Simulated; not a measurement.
**Cu: 5 runs along one coordinate**

System: Cu (I4/mmm, 1 atom in the cell).
Method: DFT r2SCAN, scalar-relativistic, plane waves, PAW, no spin polarisation.

The 5 runs differ only in the geometry, by a strain of the cell at fixed fractional positions. Against run 3, the strain is εxx = η and εyy = η. The structure derives from a Materials Project entry.

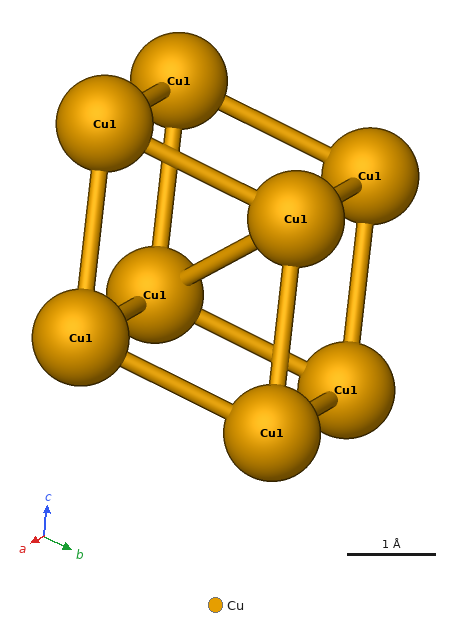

Figure 1. The structure of run 3 (ball-and-stick view of the cell of the calculation, seen slightly off an axis; atoms are numbered from 1 in the order of the input).

**Input of run 3**
```yaml
crystal:
  lattice:
    - [-1.44279332, 1.44279332, 1.4104834862]
    - [1.44279332, -1.44279332, 1.4104834862]
    - [1.44279332, 1.44279332, -1.4104834862]
  atoms:
    - { symbol: Cu, position: [0.0, 0.0, 0.0] }
basis:
  ecutwfc: 500
kpoints:
  mp_grid: { grid: [24, 24, 24] }
hamiltonian:
  xc: r2scan
scf:
  occupations: { method: gaussian, width: 0.15 }
output:
  forces: true
  stress: true
  eigenvalues: true
```

Command:
```bash
dft run input.yaml --threads 1 --pin off --max-ram 2560MiB --backend cpu --events-out ev --progress --plain --runs-dir out
```

Lattice vectors (Å) and fractional positions of run 3:
```
  -1.442793    1.442793    1.410483
   1.442793   -1.442793    1.410483
   1.442793    1.442793   -1.410483
Cu  0.000000  0.000000  0.000000
```

Run 2 differs from it as follows:
```diff
-    - [-1.44279332, 1.44279332, 1.4104834862]
-    - [1.44279332, -1.44279332, 1.4104834862]
-    - [1.44279332, 1.44279332, -1.4104834862]
+    - [-1.406723487, 1.406723487, 1.4104834862]
+    - [1.406723487, -1.406723487, 1.4104834862]
+    - [1.406723487, 1.406723487, -1.4104834862]
```

**Results, with one run withheld**

```tsv
run	strain parameter η (%)	free energy per atom, from the lowest run given (meV)	pressure (GPa)
1	−5.0000	36.21	15.62
2	−2.5000	?	?
3	0.0000	0.00	−3.52
4	2.5000	24.85	−9.65
5	5.0000	70.34	−14.16
```

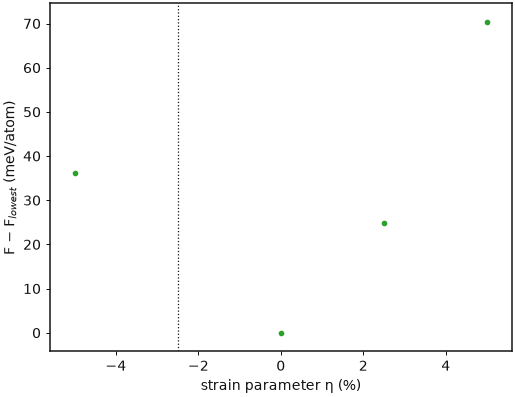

Figure 2. Free energy per atom of the runs given; the dotted line marks run 2.

What should run 2 give?

A quadratic polynomial in the coordinate, fitted to the 4 runs given, misses them by at most 1.74 meV per atom. With x = η − 0.6250, it reads F = 4.3116 + 6.1095 x + 2.0874 x² (meV per atom). At run 2 it gives 5.60 meV per atom, and the run itself gives 1.40. The fit has its minimum at η = −0.8384 %.

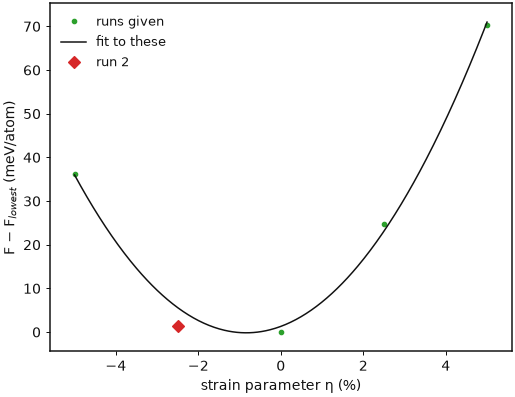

Figure 3. The fit and the withheld run.

**Output, shortened to warnings, some set-up lines, iterations and results (run 2)**
```
Basis set: ecut = 500 eV, 321 PW (Γ), exchange–correlation on 72×72×72 points (64 copies of the dense FFT grid, shifted against one another)
Symmetry: 16 space group operations
k-points: 1063 of 13824
Initial density: superposition of atomic densities (neutral atoms: chi_scale 0, normalization atom), corrected by the library's trained network
[...]
SCF iter   1: F=—  HF=-6631.215903 eV  |F-HF|=—  |Δ(HF+E_count)|=         —  Δρ=3.90e-2  dr2=9.24e-2  dr2_τ=6.60e-4  ethr=1.77e-3  ⟨swp⟩=5.0  Hψ=73236  notcnv=0
SCF iter   2: F=—  HF=-6631.224694 eV  |F-HF|=—  |Δ(HF+E_count)|=   8.79e-3  Δρ=3.66e-2  dr2=8.00e-2  dr2_τ=1.00e-3  ethr=4.86e-4  ⟨swp⟩=2.3  Hψ=34140  notcnv=0  defer=424
SCF iter   3: F=—  HF=-6631.198894 eV  |F-HF|=—  |Δ(HF+E_count)|=   2.58e-2  Δρ=5.57e-3  dr2=1.94e-3  dr2_τ=1.55e-5  ethr=4.21e-4  ⟨swp⟩=2.0  Hψ=24374  notcnv=0  defer=424
SCF iter   4: F=—  HF=-6631.198741 eV  |F-HF|=—  |Δ(HF+E_count)|=   1.53e-4  Δρ=2.76e-4  dr2=3.51e-6  dr2_τ=3.08e-7  ethr=1.02e-5  ⟨swp⟩=1.1  Hψ=18498  notcnv=0  defer=424
SCF iter   5: F=—  HF=-6631.198746 eV  |F-HF|=—  |Δ(HF+E_count)|=   5.90e-6  Δρ=1.81e-4  dr2=1.39e-6  dr2_τ=5.09e-8  ethr=1.85e-8  ⟨swp⟩=2.0  Hψ=20598  notcnv=0  defer=424
SCF iter   6: F=—  HF=-6631.198749 eV  |F-HF|=—  |Δ(HF+E_count)|=   2.68e-6  Δρ=5.99e-5  dr2=2.38e-7  dr2_τ=1.76e-9  ethr=7.30e-9  ⟨swp⟩=2.0  Hψ=24311  notcnv=0  defer=424
SCF iter   7: F=-6631.198749 eV  HF=-6631.198749 eV  |F-HF|=3.09e-9  |Δ(HF+E_count)|=   5.11e-8  Δρ=7.36e-6  dr2=3.38e-9  dr2_τ=3.25e-11  ethr=5.26e-10  ⟨swp⟩=5.9  Hψ=63937  …
SCF 1 converged in 7 iterations: F = -6631.198749 eV  dr2 = 3.38e-9
SCF converged after 7 iterations
Free energy (F): -6631.198749 eV
Harris-Foulkes:  -6631.198749 eV  (|F-HF|=3.09e-9)
Internal energy: -6631.194586 eV  (E = F + TS)
E sigma→0 (E₀):  -6631.196668 eV
Entropy (-TS):   -0.004163 eV (-4.163 meV/atom)
Fermi energy:    17.805738 eV
--- Per-component energies (eV) ---
  E_band       = -365.887787
  E_kinetic    = 300.331884
  E_local      = -3956.236078  (includes V_loc(G=0)·N_el)
  E_nonlocal   = 395.305239
  E_hartree    = 1750.830072
  E_xc         = -84.150679
  E_vxc        = -125.202925  (∫ρ·V_xc dr)
  E_paw        = -1677.945414  (= ΣΔE_a)
  E_vpaw       = -490.766720  (= ΣTr[D̂ρ^β])
  E_aug_tail   = 0.000157  (compensation charges beyond the density's cutoff)
  E_vtau       = 9.015561  (kinetic-family band-sum trace: ∫τ·v_τ [+ j·A + Jᵃ·Aᵃ] dr)
  E_ewald      = -3359.028660
  E_core_change = -0.301108  (= ΣΔE_core)
  E_smearing   = -0.004163  (= −TS)
  E_closure    = 0.000000  (closes the sum)
  Σ components = -6631.198749   (vs F -6631.198749, Δ=0.00e0)
--- Forces (eV/Å), atoms counted from 1 ---
  atom   1  Cu    -0.00000000    -0.00000000     0.00000000
  max |Σ_I F_I| component: 4.93e-32 eV/Å
--- Stress (GPa, compression-positive) ---
        4.711344      -0.000000       0.000000
       -0.000000       4.711344      -0.000000
       -0.000000       0.000000       4.714036
  P = ⅓ Tr σ = 4.7122 GPa (47.122 kbar)
```

Time and hardware: 5 timed runs behind this (r2SCAN single point) took 14 to 20 s of wall time each (median 17 s), on one thread of Intel Xeon at 2.7 GHz. The hosts were shared with other jobs. The program was a development build.
